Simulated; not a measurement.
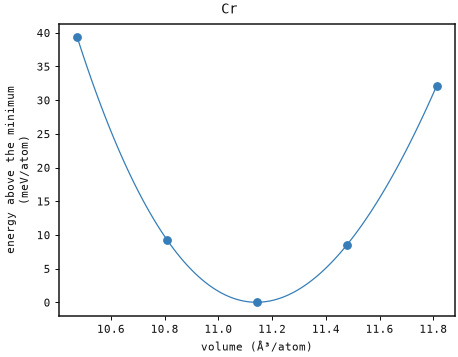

Plotted: energy above the minimum against volume for Cr, space group Im-3m (No. 229).

Structure:
```
Cr
1.0
    -1.40709    1.40709    1.40709
     1.40709   -1.40709    1.40709
     1.40709    1.40709   -1.40709
Cr
1
Direct
  0.00000 0.00000 0.00000
```

Computed with an electronic-structure code: third-order Birch-Murnaghan fit to density functional energies at scaled volumes of the given relaxed cell, shape and atoms relaxed at each volume (as far as symmetry leaves them free); energies count from the fitted minimum; plane waves with PAW datasets, Γ-centred k mesh. Level: PBEsol, no spin polarisation.

- wave cutoff: 420 eV
- k mesh: 20×20×20
- occupations: Gaussian
- smearing width: 0.1 eV

From this curve and the settings, what does the calculation give for the pressure at the same points?

The pressure falls from 19.92 GPa at volume 10.475 Å³/atom to −14.53 GPa at 11.812 Å³/atom, and changes sign near 11.14 Å³/atom.

```csv
volume (Å³/atom),pressure (GPa)
10.475,19.92
10.809,9.17
11.143,0.00
11.478,-7.84
11.812,-14.53
```

Note: no spin polarisation, a magnetic state may lie lower.

Wall time of the runs, where recorded: PBEsol single point (4 runs), 5.1 to 6.7 s each on one thread of AMD EPYC (Zen 3); PBEsol cell relaxation, 5.6 s on 2 threads of Arm Neoverse V1. The times give a sense of scale, and aren't a controlled comparison. The hosts were shared with other jobs. The program was a development build.
